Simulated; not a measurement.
**A series of single points on CdSe**

System: CdSe (P6₃mc, 4 atoms in the cell).
Method: Kohn-Sham DFT of a periodic cell, r2SCAN, spin-orbit coupling, built-in PAW, no spin polarisation.

The 7 runs differ only in the geometry, by an even scaling of the cell at fixed fractional positions. The structure derives from an entry of the Crystallography Open Database.

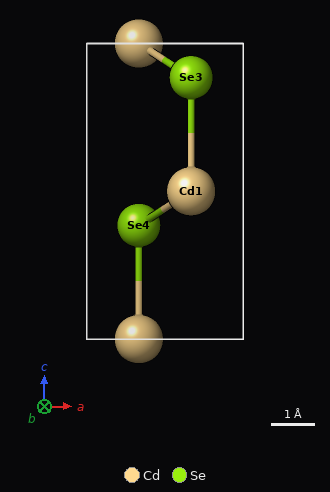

Figure 1. The structure of run 4 (ball-and-stick view of the cell of the calculation, along the b axis; atoms are numbered from 1 in the order of the input).

**Input of run 4**
```yaml
crystal:
  lattice:
    - [4.3, 0.0, 0.0]
    - [-2.15, 3.7239092363, 0.0]
    - [0.0, 0.0, 7.02]
  atoms:
    - { symbol: Cd, position: [0.6666666667, 0.3333333333, 0.5] }
    - { symbol: Cd, position: [0.3333333333, 0.6666666667, 0.0] }
    - { symbol: Se, position: [0.6666666667, 0.3333333333, 0.885] }
    - { symbol: Se, position: [0.3333333333, 0.6666666667, 0.385] }
hamiltonian:
  xc: r2scan
  pseudopotentials: { kind: paw_fr }
magnetization:
  noncollinear: true
  spin_orbit: true
kpoints:
  mp_grid: { grid: [7, 7, 4] }
scf:
  occupations: { method: fermi_dirac, width: 0.05 }
output:
  forces: true
  stress: true
  eigenvalues: true
```

Command:
```bash
dft run input.yaml --threads 2 --pin off --max-ram 5120MiB --backend cpu --events-out ev --progress --plain --runs-dir out
```

Lattice vectors (Å) and fractional positions of run 4:
```
   4.300000    0.000000    0.000000
  -2.150000    3.723909    0.000000
   0.000000    0.000000    7.020000
Cd  0.666667  0.333333  0.500000
Cd  0.333333  0.666667  0.000000
Se  0.666667  0.333333  0.885000
Se  0.333333  0.666667  0.385000
```

Run 3 differs from it as follows:
```diff
-    - [4.3, 0.0, 0.0]
-    - [-2.15, 3.7239092363, 0.0]
-    - [0.0, 0.0, 7.02]
+    - [4.27114007, 0.0, 0.0]
+    - [-2.135570035, 3.6989158038, 0.0]
+    - [0.0, 0.0, 6.9728844864]
```

**Results, with one run withheld**

```tsv
run	volume per atom (Å³)	free energy per atom, from the lowest run given (meV)	pressure (GPa)	gap on the mesh (eV)
1	26.416	39.96	5.65	1.23
2	26.978	22.87	4.12	1.18
3	27.540	?	?	?
4	28.102	3.39	1.53	1.08
5	28.665	0.00	0.42	1.04
6	29.227	0.28	−0.57	0.99
7	29.789	3.85	−1.45	0.94
```

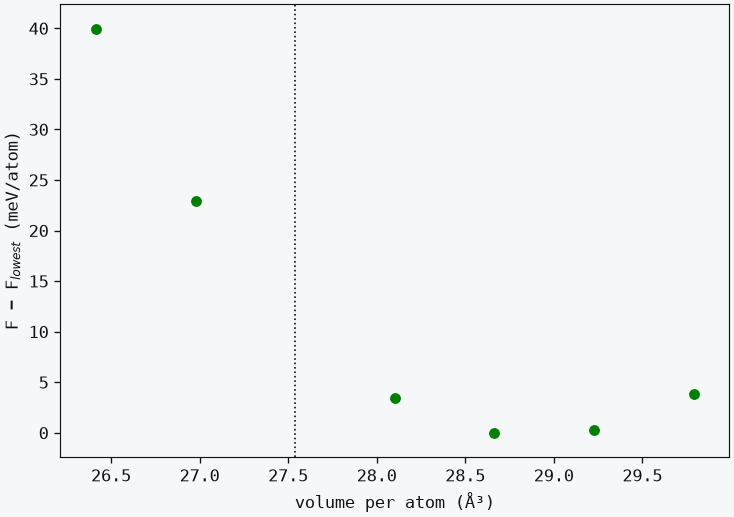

Figure 2. Free energy per atom of the runs given; the dotted line marks run 3.

Fit the runs given and predict run 3.

A cubic polynomial in V^(−2/3) (the Birch–Murnaghan form), fitted to the 6 runs given, misses them by under 0.01 meV per atom. With x = V^(−2/3) − 0.10805 Å⁻², it reads F = 2.8981 + 3454.6 x + 9.3571e+05 x² + 2.3595e+06 x³ (meV per atom). At run 3 it gives 10.86 meV per atom, and the run itself gives 10.85. The slope of the fit gives a pressure −dF/dV of 2.75 GPa there, and the run prints 2.75 GPa. The fit has its minimum at 28.898 Å³ per atom, where V d²F/dV² gives 51.3 GPa. Cell shape and fractional positions are held, so this is the stiffness under even scaling; the relaxed bulk modulus wasn't computed. The gap on the mesh goes, without turning, from 1.23 eV in run 1 to 0.94 eV in run 7; run 3 has 1.13 eV. These are gaps of this functional on this mesh, which can miss the band edges; they aren't the measured gap.

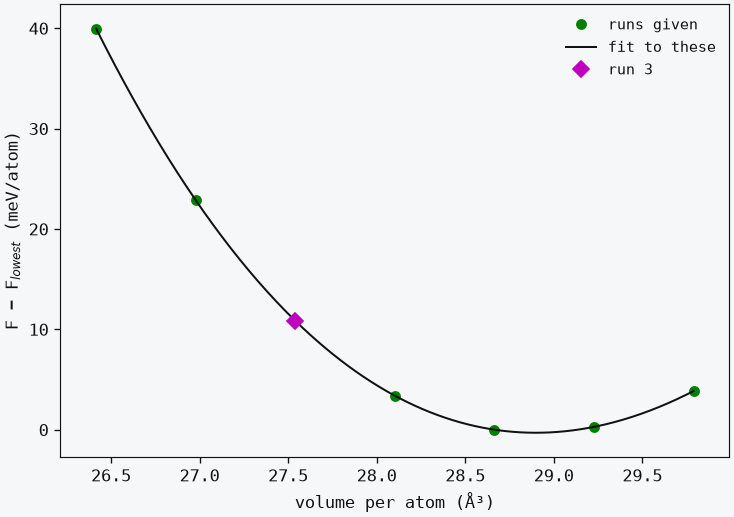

Figure 3. The fit and the withheld run.

**Output, shortened to warnings, some set-up lines, iterations and results (run 3)**
```
Basis set: ecut = 500 eV, 2779 PW (Γ), exchange–correlation on 128×128×216 points (64 copies of the dense FFT grid, shifted against one another)
Symmetry: 12 space group operations + 12 with time reversal
k-points: 24 of 196 (time reversal used)
Initial density: superposition of atomic densities (chi_scale 0.1, normalization cell, long waves kept (reshape's long-wave potential 0.00 eV rms))
[...]
SCF iter   1: F=—  HF=-27473.688788 eV  |F-HF|=—  |Δ(HF+E_count)|=         —  Δρ=5.27e-2  dr2=2.73e0  dr2_τ=2.77e-3  dr2_m=0.00e0 (ungated)  ethr=3.10e-3  |M|=0.00e0 …
SCF iter   2: F=—  HF=-27473.125540 eV  |F-HF|=—  |Δ(HF+E_count)|=   5.63e-1  Δρ=3.13e-2  dr2=9.43e-1  dr2_τ=1.09e-2  dr2_m=0.00e0 (ungated)  ethr=3.10e-3  |M|=0.00e0 …
SCF iter   3: F=—  HF=-27472.892173 eV  |F-HF|=—  |Δ(HF+E_count)|=   2.33e-1  Δρ=9.43e-3  dr2=5.89e-2  dr2_τ=3.18e-4  dr2_m=0.00e0 (ungated)  ethr=1.31e-3  |M|=0.00e0 …
SCF iter   4: F=—  HF=-27472.888013 eV  |F-HF|=—  |Δ(HF+E_count)|=   4.16e-3  Δρ=1.09e-3  dr2=1.60e-3  dr2_τ=2.03e-5  dr2_m=0.00e0 (ungated)  ethr=8.18e-5  |M|=0.00e0 …
SCF iter   5: F=—  HF=-27472.888730 eV  |F-HF|=—  |Δ(HF+E_count)|=   7.17e-4  Δρ=4.40e-4  dr2=2.08e-4  dr2_τ=1.36e-6  dr2_m=0.00e0 (ungated)  ethr=2.22e-6  |M|=0.00e0 …
SCF iter   6: F=—  HF=-27472.888860 eV  |F-HF|=—  |Δ(HF+E_count)|=   1.30e-4  Δρ=1.12e-4  dr2=2.24e-5  dr2_τ=4.45e-7  dr2_m=0.00e0 (ungated)  ethr=2.89e-7  |M|=0.00e0 …
SCF iter   7: F=—  HF=-27472.888950 eV  |F-HF|=—  |Δ(HF+E_count)|=   8.92e-5  Δρ=4.47e-5  dr2=2.09e-6  dr2_τ=1.39e-8  dr2_m=0.00e0 (ungated)  ethr=3.11e-8  |M|=0.00e0 …
SCF iter   8: F=-27472.888952 eV  HF=-27472.888952 eV  |F-HF|=9.81e-8  |Δ(HF+E_count)|=   2.42e-6  Δρ=8.41e-6  dr2=9.17e-8  dr2_τ=1.08e-9  dr2_m=0.00e0 (ungated)  …
SCF 1 converged in 8 iterations: F = -27472.888952 eV  dr2 = 9.17e-8
SCF converged after 8 iterations
Magnetization: |M| = 0.0000 μB,  M = (+0.0000, +0.0000, +0.0000) μB
Absolute magnetization: 0.0000 μB (∫|m|)
  site 0: m = (+0.0000, +0.0000, +0.0000) μB, |m| = 0.0000 μB  (R = 1.07 Å)
  site 1: m = (+0.0000, +0.0000, +0.0000) μB, |m| = 0.0000 μB  (R = 1.07 Å)
  site 2: m = (+0.0000, +0.0000, +0.0000) μB, |m| = 0.0000 μB  (R = 1.07 Å)
  site 3: m = (+0.0000, +0.0000, +0.0000) μB, |m| = 0.0000 μB  (R = 1.07 Å)
Free energy (F): -27472.888952 eV
Harris-Foulkes:  -27472.888952 eV  (|F-HF|=9.81e-8)
Internal energy: -27472.888952 eV  (E = F + TS)
E sigma→0 (E₀):  -27472.888952 eV
Entropy (-TS):   -0.000000 eV (-0.000 meV/atom)
Fermi energy:    8.178621 eV
--- Per-component energies (eV) ---
  E_band       = -1838.614695
  E_kinetic    = 1251.017577
  E_local      = -12687.493282  (includes V_loc(G=0)·N_el)
  E_nonlocal   = -1125.039153
  E_hartree    = 6044.784938
  E_xc         = -534.592452
  E_vxc        = -705.178741  (∫ρ·V_xc dr)
  E_paw        = -12037.698964  (= ΣΔE_a)
  E_vpaw       = -706.587348  (= ΣTr[D̂ρ^β])
  E_aug_tail   = -0.000408  (compensation charges beyond the density's cutoff)
  E_vtau       = 45.099614  (kinetic-family band-sum trace: ∫τ·v_τ [+ j·A + Jᵃ·Aᵃ] dr)
  E_ewald      = -8379.240980
  E_core_change = -4.626228  (= ΣΔE_core)
  E_smearing   = -0.000000  (= −TS)
  E_closure    = -0.000000  (closes the sum)
  Σ components = -27472.888952   (vs F -27472.888952, Δ=0.00e0)
--- Forces (eV/Å), atoms counted from 1 ---
  atom   1  Cd    -0.00000000     0.00000000     0.29944520
  atom   2  Cd     0.00000000    -0.00000000     0.29944520
  atom   3  Se    -0.00000000     0.00000000    -0.29947556
  atom   4  Se     0.00000000    -0.00000000    -0.29947556
  max |Σ_I F_I| component: 6.07e-5 eV/Å
--- Stress (GPa, compression-positive) ---
        3.520463      -0.000000      -0.000000
       -0.000000       3.520463       0.000000
       -0.000000       0.000000       1.218827
  P = ⅓ Tr σ = 2.7533 GPa (27.533 kbar)
```

Time and hardware: 7 timed runs behind this (r2SCAN single point with spin-orbit coupling; inputs of 4 atoms) took 35 to 41 s of wall time each (median 37 s), on 2 threads of Intel Xeon Platinum 8488C (Sapphire Rapids). The hosts were shared, and the program was a development build.
